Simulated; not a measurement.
Structure data:

```xyz
8
Lattice="5.8804 0.0000 0.0000 0.0000 5.8804 0.0000 0.0000 0.0000 5.8804" Properties=species:S:1:pos:R:3 pbc="T T T"
Tb    2.9402    0.0000    0.0000
Se    0.0000    0.0000    0.0000
Tb    2.9402    2.9402    2.9402
Se    0.0000    2.9402    2.9402
Tb    0.0000    0.0000    2.9402
Se    2.9402    0.0000    2.9402
Tb    0.0000    2.9402    0.0000
Se    2.9402    2.9402    0.0000
```

> Before looking at a picture, describe the arrangement of atoms.

The material is TbSe. The atoms follow space group Fm-3m (No. 225); the Bravais lattice is face-centred cubic. Prototype: rock salt (NaCl type). One cell contains 4 Tb, 4 Se, 8 atoms in all. The polyhedra are TbSe6 octahedra; they share corners and edges. Each Tb has six Se in an octahedral arrangement at 2.94 Å. Se is linked to six Tb in an octahedral arrangement at 2.94 Å. The bonds build a three-dimensional framework.

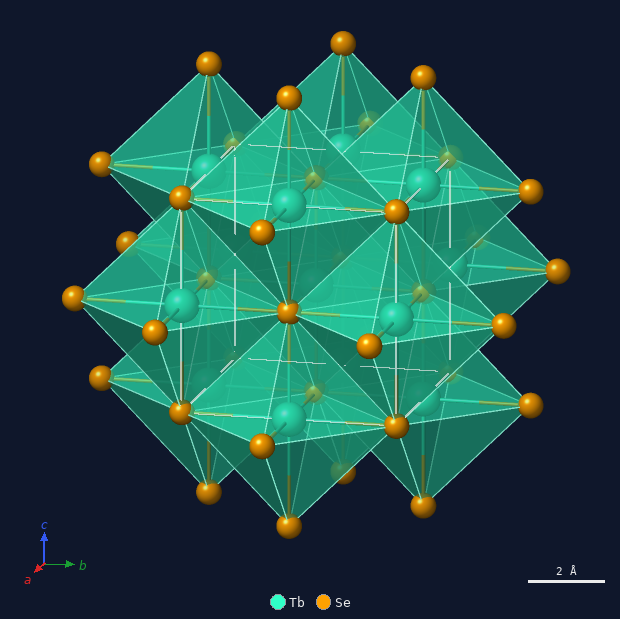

This polyhedral model is shown slightly off an axis. The conventional unit cell is outlined; an atom on or near a face, edge or corner is repeated at each equivalent position. Some neighbours outside the box are added. Colours: terbium teal, selenium orange.

The initial geometry was a structure listed in the Materials Project. The cell was then strained or its atoms displaced on purpose. A calculation with the program used it as input.

At this level of theory the cell isn't at rest (stretched, at -7 GPa), so its distances can differ from those at equilibrium, the more so the softer the solid.

Time and hardware: the run behind this (2 atoms in its input) needed 28 s of wall time on one thread (processor not recorded). The program was a development build.
